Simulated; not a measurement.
The calculation's input:

```
crystal:
  lattice:
    - [5.6399448982, 0.0, 0.0]
    - [0.0, 5.6399448982, 0.0]
    - [0.0, 0.0, 2.9298189058]
  atoms:
    - { symbol: S, position: [0.61660862, 0.38339138, 0.0] }
    - { symbol: S, position: [0.38339138, 0.61660862, 0.0] }
    - { symbol: S, position: [0.11660862, 0.11660862, 0.5] }
    - { symbol: S, position: [0.88339138, 0.88339138, 0.5] }
hamiltonian:
  xc: pbe
  pseudopotentials: { kind: paw }
kpoints:
  mp_grid: { grid: [5, 5, 9] }
scf:
  occupations: { method: fermi_dirac, width: 0.05 }
output:
  forces: true
  stress: true
  eigenvalues: true
  write_density: true
  write_potential: true
  elf: true
  volumetric_format: npy
```

Command:

```sh
dft run input.yaml --threads 2 --pin off --max-ram 5120MiB --backend cpu --events-out ev --progress --plain --runs-dir out
```

Below, planes, directions and counts refer to the conventional cell (a = 5.64 Å, b = 5.64 Å, c = 2.93 Å, α = 90.00°, β = 90.00°, γ = 90.00°).

Space group P4₂/mnm; a cell that goes back to a database of computed crystals (as listed there, or changed since), not necessarily the ambient phase; not relaxed (largest force 1.3 eV/Å); computed pressure about 4 GPa in this cell.

Level of theory: Kohn-Sham DFT of a periodic cell, PBE, built-in PAW.

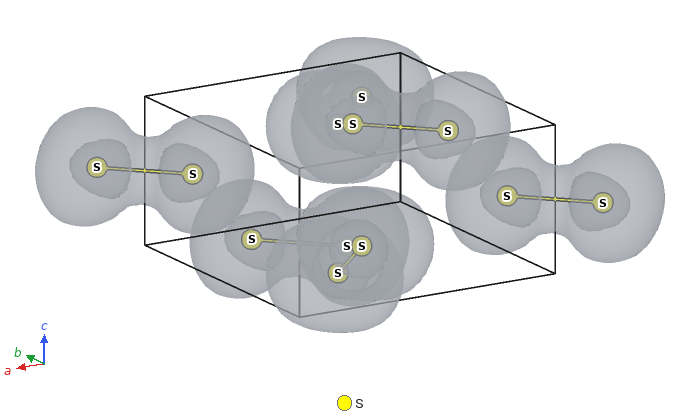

S. Isosurface of the ELF at 0.7 (grey), seen at an oblique angle. Core shells and regions of very low density are left out. Sticks mark near contacts.

Question: Describe the localisation domains.

Answer: The ELF exceeds this value in two regions between bonded S–S atoms, counted in one cell of 4 atoms. Regions shared between cells count once. Profiles from the grid: S–S (1.86 Å): the ELF peaks at about 0.80 between the atoms.

Time and hardware: the PBE single point behind this (4 atoms in its input) needed 4.8 s of wall time on 2 threads of Intel Xeon at 2.5 GHz (Skylake/Cascade Lake), with a peak memory of 0.36 GiB. The host was shared, and the program was a development build.
